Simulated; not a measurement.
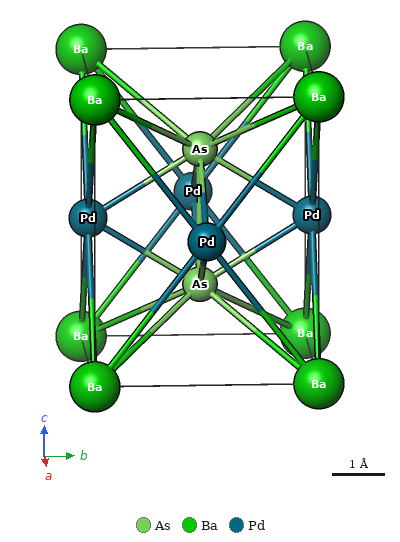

The structure (ball-and-stick view of the cell of the calculation, seen at an oblique angle).

**Single-point calculation of BaPd2As2**

- system: BaPd2As2 (P4/mmm, 5 atoms in the cell)
- method: DFT, PBE, plane waves, PAW, spin-orbit coupling

The structure derives from a Materials Project entry.

## Input file
```yaml
crystal:
  lattice:
    - [4.3869585987, 0.0, 0.0]
    - [0.0, 4.3869585987, 0.0]
    - [0.0, 0.0, 5.7569843658]
  atoms:
    - { symbol: As, position: [0.5, 0.5, 0.7355208285] }
    - { symbol: As, position: [0.5, 0.5, 0.2644791715] }
    - { symbol: Ba, position: [0.0, 0.0, 0.0] }
    - { symbol: Pd, position: [0.5, 0.0, 0.5] }
    - { symbol: Pd, position: [0.0, 0.5, 0.5] }
basis:
  ecutwfc: 420
  ecutrho_ratio: 4
  xc_grid: 4
kpoints:
  mp_grid: { grid: [6, 6, 6] }
hamiltonian:
  xc: pbe
scf:
  occupations: { method: gaussian, width: 0.05 }
output:
  forces: true
  stress: true
magnetization:
  noncollinear: true
  spin_orbit: true
```

Run on 8 threads of AMD EPYC (Zen 3), 32 GiB of memory available, shared host.

Launched with:
```bash
dft run input.yaml --threads 8 --pin off --max-ram 15360MiB --backend cpu --events-out ev --progress --plain --runs-dir out
```

## Log
```
Engine: dft, x86_64-unknown-linux-gnu
Pseudopotentials: kind: paw_fr
Pseudopotential: As, paw_fr, valence charge 15, recommended cutoff 420 eV (normal), As.paw#standard-fr
Pseudopotential: Ba, paw_fr, valence charge 10, recommended cutoff 420 eV (normal), Ba.paw#standard-fr
Pseudopotential: Pd, paw_fr, valence charge 18, recommended cutoff 420 eV (normal), Pd.paw#standard-fr
Functional definition: PBE
  parameter kappa = 0.804
  parameter beta = 0.06672455060314922
  exchange = pbe_x(kappa = kappa, mu = beta*pi^2/3)
  correlation = pbe_c(beta = beta)
non-collinear run that drives no moment, with spin-orbit: no starting moment large enough to seed its density (crystal.atoms[].spin), no starting occupations that ask for one, no magnetisation constraint and no magnetic field, so the semilocal B_xc is pinned to zero
Crystal: 5 atoms, lattice volume = 110.795 Å³
Basis set: ecut = 420 eV, 2163 PW (Γ), exchange–correlation on 120×120×160 points (64 copies of the dense FFT grid, shifted against one another)
Bands: 92, of which v1, the nominal top of the filled ones, is band 76 counted from 1 (75 counted from 0)
Symmetry: 16 space group operations + 16 with time reversal
Magnetic group: BNS 123.340 (UNI 1000), of the structure as read, at distance tolerance 4.8e-5 Å
k-points: 40 of 216
Projection manifold: j_resolved (fully-relativistic pseudo-atomic orbitals)
Non-local potential: As, projectors of the file, l = 0: 2, l = 1: 4, l = 2: 6, l = 3: 2
Non-local potential: Ba, projectors of the file, l = 0: 3, l = 1: 4, l = 2: 4, l = 3: 4
Non-local potential: Pd, projectors of the file, l = 0: 2, l = 1: 4, l = 2: 4, l = 3: 2
PAW form: soft (Blöchl's): semilocal exchange-correlation on the pseudo side does not see the compensation charge
PAW one-centre angular grid: As, 590 points (default); XC on 64 Gauss nodes
PAW one-centre angular grid: Ba, 194 points (default); XC on 64 Gauss nodes
PAW one-centre angular grid: Pd, 590 points (default); XC on 64 Gauss nodes
Initial density: superposition of atomic densities (chi_scale 0.1, normalization cell, long waves kept (reshape's long-wave potential 0.01 eV rms))
Initial wavefunctions: pseudopotential atomic-orbital guess
Functional: x = pbe(κ = 0.804, μ = 0.2195149727645171), c = pbe(β = 0.06672455060314922)
SCF iter   1: F=—  HF=-29641.062713 eV  |F-HF|=—  |Δ(HF+E_count)|=         —  Δρ=3.07e-1  dr2=2.58e2  dr2_m=0.00e0 (ungated)  ethr=3.10e-3  |M|=0.00e0 ∫|m|=0.00e0 μB  |m|>n=0.0e0 m-floor=0.0e0 τ_xc=0.0e0  β_m=0.30  ⟨swp⟩=12.7  Hψ=10946  notcnv=0  defer=20
preconditioner: auto → Kerker (q_TF=auto, 2.562 Å⁻¹)  [metal: Δε(μ)=0.045 eV  Ē_g=7.551 eV  σ=0.050 eV  W_gap=0.41  n_scr=28 (ndim 8)  ℏωp=21.7 eV  f_vac=0.000  D(μ)=6.02/eV (n_scr^D=56)]
spin=Noncollinear: Kerker preconditioning applied to the charge; magnetization (m_x, m_y, m_z) channels mix plain (no charge-response kernel on spin).
SCF iter   2: F=—  HF=-29621.693579 eV  |F-HF|=—  |Δ(HF+E_count)|=    1.94e1  Δρ=5.29e-2  dr2=4.89e0  dr2_m=0.00e0 (ungated)  ethr=3.10e-3  |M|=0.00e0 ∫|m|=0.00e0 μB  |m|>n=0.0e0 m-floor=0.0e0 τ_xc=0.0e0  β_m=0.30  ⟨swp⟩=4.6  Hψ=4661  notcnv=0  defer=366
SCF iter   3: F=—  HF=-29621.216856 eV  |F-HF|=—  |Δ(HF+E_count)|=   4.77e-1  Δρ=3.64e-2  dr2=3.12e0  dr2_m=0.00e0 (ungated)  ethr=3.10e-3  |M|=0.00e0 ∫|m|=0.00e0 μB  |m|>n=0.0e0 m-floor=0.0e0 τ_xc=0.0e0  β_m=0.57  ⟨swp⟩=3.0  Hψ=2350  notcnv=0  defer=402
SCF iter   4: F=—  HF=-29620.558970 eV  |F-HF|=—  |Δ(HF+E_count)|=   6.58e-1  Δρ=8.25e-3  dr2=2.80e-1  dr2_m=0.00e0 (ungated)  ethr=3.10e-3  |M|=0.00e0 ∫|m|=0.00e0 μB  |m|>n=0.0e0 m-floor=0.0e0 τ_xc=0.0e0  β_m=0.60  ⟨swp⟩=3.6  Hψ=3498  notcnv=0  defer=396
SCF iter   5: F=—  HF=-29620.510733 eV  |F-HF|=—  |Δ(HF+E_count)|=   4.82e-2  Δρ=4.62e-3  dr2=5.64e-2  dr2_m=0.00e0 (ungated)  ethr=3.68e-4  |M|=0.00e0 ∫|m|=0.00e0 μB  |m|>n=0.0e0 m-floor=0.0e0 τ_xc=0.0e0  β_m=0.75  ⟨swp⟩=3.4  Hψ=2930  notcnv=0  defer=388
SCF iter   6: F=—  HF=-29620.498673 eV  |F-HF|=—  |Δ(HF+E_count)|=   1.21e-2  Δρ=1.63e-3  dr2=5.85e-3  dr2_m=0.00e0 (ungated)  ethr=7.42e-5  |M|=0.00e0 ∫|m|=0.00e0 μB  |m|>n=0.0e0 m-floor=0.0e0 τ_xc=0.0e0  β_m=0.86  ⟨swp⟩=3.0  Hψ=3301  notcnv=0  defer=388
SCF iter   7: F=—  HF=-29620.497698 eV  |F-HF|=—  |Δ(HF+E_count)|=   9.75e-4  Δρ=5.70e-4  dr2=8.58e-4  dr2_m=0.00e0 (ungated)  ethr=7.70e-6  |M|=0.00e0 ∫|m|=0.00e0 μB  |m|>n=0.0e0 m-floor=0.0e0 τ_xc=0.0e0  β_m=0.93  ⟨swp⟩=2.2  Hψ=2582  notcnv=0  defer=386
SCF iter   8: F=—  HF=-29620.497575 eV  |F-HF|=—  |Δ(HF+E_count)|=   1.23e-4  Δρ=1.30e-4  dr2=4.20e-5  dr2_m=0.00e0 (ungated)  ethr=1.13e-6  |M|=0.00e0 ∫|m|=0.00e0 μB  |m|>n=0.0e0 m-floor=0.0e0 τ_xc=0.0e0  β_m=0.97  ⟨swp⟩=2.0  Hψ=2784  notcnv=0  defer=386
SCF iter   9: F=—  HF=-29620.497519 eV  |F-HF|=—  |Δ(HF+E_count)|=   5.60e-5  Δρ=4.15e-5  dr2=2.82e-6  dr2_m=0.00e0 (ungated)  ethr=5.53e-8  |M|=0.00e0 ∫|m|=0.00e0 μB  |m|>n=0.0e0 m-floor=0.0e0 τ_xc=0.0e0  β_m=0.98  ⟨swp⟩=2.0  Hψ=2987  notcnv=0  defer=386
SCF iter  10: F=—  HF=-29620.497520 eV  |F-HF|=—  |Δ(HF+E_count)|=   5.64e-7  Δρ=1.37e-5  dr2=4.00e-7  dr2_m=0.00e0 (ungated)  ethr=3.71e-9  |M|=0.00e0 ∫|m|=0.00e0 μB  |m|>n=0.0e0 m-floor=0.0e0 τ_xc=0.0e0  β_m=0.99  ⟨swp⟩=2.0  Hψ=2816  notcnv=0  defer=386
SCF iter  11: F=-29620.497520 eV  HF=-29620.497520 eV  |F-HF|=4.49e-8  |Δ(HF+E_count)|=   2.33e-8  Δρ=5.22e-6  dr2=8.01e-8  dr2_m=0.00e0 (ungated)  ethr=1.32e-10  |M|=0.00e0 ∫|m|=0.00e0 μB  |m|>n=0.0e0 m-floor=0.0e0 τ_xc=0.0e0  ⟨swp⟩=15.4  Hψ=10797  notcnv=0
SCF 1 converged in 11 iterations: F = -29620.497520 eV  dr2 = 8.01e-8
  greatest PAW one-centre occupation: 0.999 electrons in one spin orbital (limit 2), on the Pd atom at site 4 (counted from 0), in its partial waves of l = 0
```

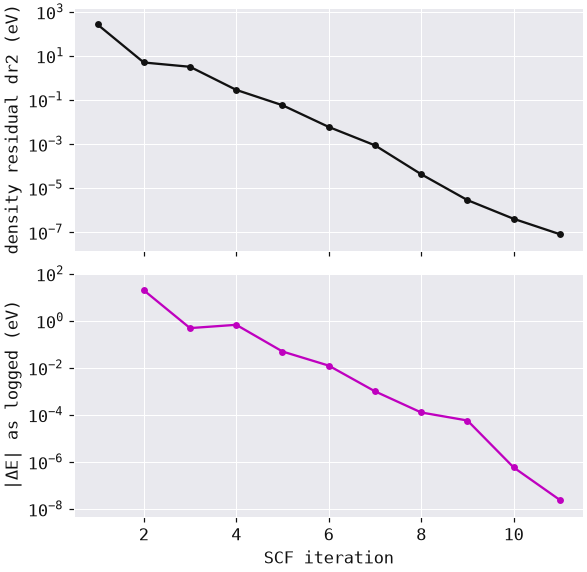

Convergence of the self-consistent field: density residual dr2 and size of the energy change against the SCF iteration. The residual falls at every step.

```
SCF converged after 11 iterations
Magnetization: |M| = 0.0000 μB,  M = (+0.0000, +0.0000, +0.0000) μB
Absolute magnetization: 0.0000 μB (∫|m|)
  site 0: m = (+0.0000, +0.0000, +0.0000) μB, |m| = 0.0000 μB  (R = 1.06 Å)
  site 1: m = (+0.0000, +0.0000, +0.0000) μB, |m| = 0.0000 μB  (R = 1.06 Å)
  site 2: m = (+0.0000, +0.0000, +0.0000) μB, |m| = 0.0000 μB  (R = 1.43 Å)
  site 3: m = (+0.0000, +0.0000, +0.0000) μB, |m| = 0.0000 μB  (R = 1.06 Å)
  site 4: m = (+0.0000, +0.0000, +0.0000) μB, |m| = 0.0000 μB  (R = 1.06 Å)
Free energy (F): -29620.497520 eV
Harris-Foulkes:  -29620.497520 eV  (|F-HF|=4.49e-8)
Internal energy: -29620.494942 eV  (E = F + TS)
E sigma→0 (E₀):  -29620.496231 eV
Entropy (-TS):   -0.002578 eV (-0.516 meV/atom)
Fermi energy:    12.712895 eV
--- Per-component energies (eV) ---
  E_band       = -929.117426
  E_kinetic    = 1406.154074
  E_local      = -9917.861381  (includes V_loc(G=0)·N_el)
  E_nonlocal   = -849.655945
  E_hartree    = 4693.320909
  E_xc         = -665.645867
  E_vxc        = -719.790979  (∫ρ·V_xc dr)
  E_paw        = -16407.376144  (= ΣΔE_a)
  E_vpaw       = -234.621341  (= ΣTr[D̂ρ^β])
  E_aug_tail   = 0.000434  (compensation charges beyond the density's cutoff)
  E_ewald      = -7879.431022
  E_smearing   = -0.002578  (= −TS)
  E_closure    = -0.000000  (closes the sum)
  Σ components = -29620.497520   (vs F -29620.497520, Δ=0.00e0)
--- Forces (eV/Å), atoms counted from 1 ---
  atom   1  As    -0.00000000     0.00000000    -0.01143496
  atom   2  As    -0.00000000     0.00000000     0.01143496
  atom   3  Ba     0.00000000     0.00000000     0.00000000
  atom   4  Pd     0.00000000     0.00000000     0.00000000
  atom   5  Pd     0.00000000    -0.00000000     0.00000000
  max |Σ_I F_I| component: 1.73e-18 eV/Å
--- Stress (GPa, compression-positive) ---
        0.592047       0.000000       0.000000
        0.000000       0.592047       0.000000
        0.000000       0.000000       0.821695
  P = ⅓ Tr σ = 0.6686 GPa (6.686 kbar)
```

## Summary

- outcome: converged
- space group (tolerance 0.01 Å): P4/mmm (123)
- electrons treated: 76
- free energy: −29620.4975 eV
- Fermi energy: 12.713 eV
- net moment of the cell: 0.00 μB
- integrated absolute moment: 0.00 μB
- pressure: 0.67 GPa
- largest force (length of the vector): 0.011 eV/Å
- wall time: 14 s (CPU time 98 s)
- peak memory: 1.8 GiB

Settings chosen away from the usual ones: basis.xc_grid = 4.
